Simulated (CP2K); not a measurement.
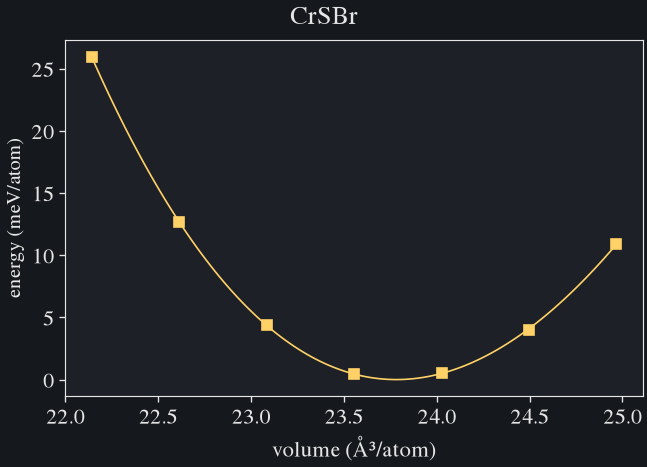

Plotted: energy against volume for CrSBr, space group Pmmn (No. 59).

Cell as given: a = 3.540 Å, b = 4.755 Å, c = 8.394 Å, α = 90.00°, β = 90.00°, γ = 90.00°; 6 atoms.

Calculation (CP2K 2026.2): DFT in Gaussian orbitals with a plane-wave density, collinear spins; energies at scaled volumes of the given cell, shape and fractions fixed, counted from the fit's minimum, third-order Birch-Murnaghan fit. Level: PBE, collinear spin.

```json
{"setting": "k mesh", "value": "8×6×3"}
{"setting": "occupations", "value": "Fermi–Dirac"}
{"setting": "smearing width", "value": "0.05 eV"}
{"setting": "potentials", "value": "GTH PBE with UZH TZVP basis (short range sets on d metals)"}
{"setting": "density cutoff", "value": "6803 eV"}
{"setting": "program settings", "value": "ngrids 4, basis sets Br TZVP-MOLOPT-PBE-GTH-q7, basis sets Cr TZVP-MOLOPT-SR-GTH-q14, basis sets S TZVP-MOLOPT-PBE-GTH-q6, cutoff ry 500 Ry"}
```

This calculation gives: equilibrium volume 23.78 Å³/atom and bulk modulus 64.5 GPa.

Now the level changes from PBE to PBEsol. How do these quantities change?

The equilibrium volume falls from 23.78 to 22.81 Å³/atom (−4.1 %) and the bulk modulus rises from 64.5 to 71.7 GPa (+11 %).

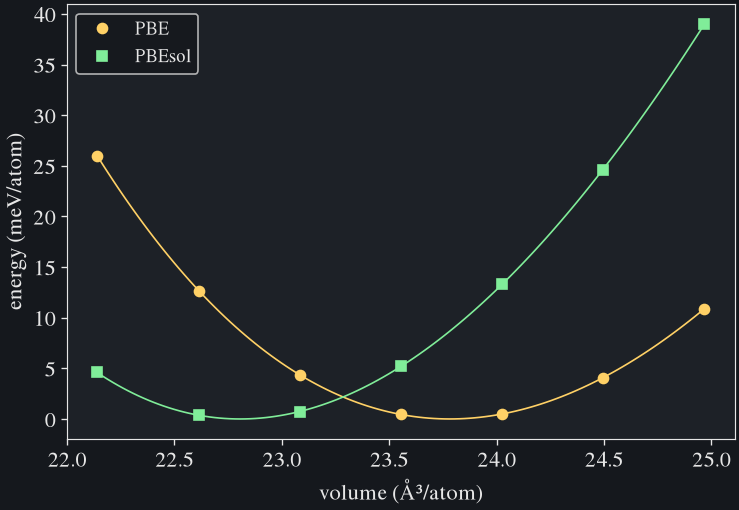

The two results together.

For both, limits of the calculation: the atomic fractions, and in a volume scan the shape, are frozen while scaling, which makes layered, chain and framework solids too stiff.

V0 and the bulk modulus come from third-order Birch–Murnaghan fits.

Wall-clock times with 6 atoms in the input: PBEsol equation of state, 4.3 min on 4 threads of AMD EPYC 7R43 (Zen 3); PBE equation of state, 9.9 min on 3 threads of Arm Neoverse N1. This isn't a like-for-like benchmark. The hosts were shared with other jobs.
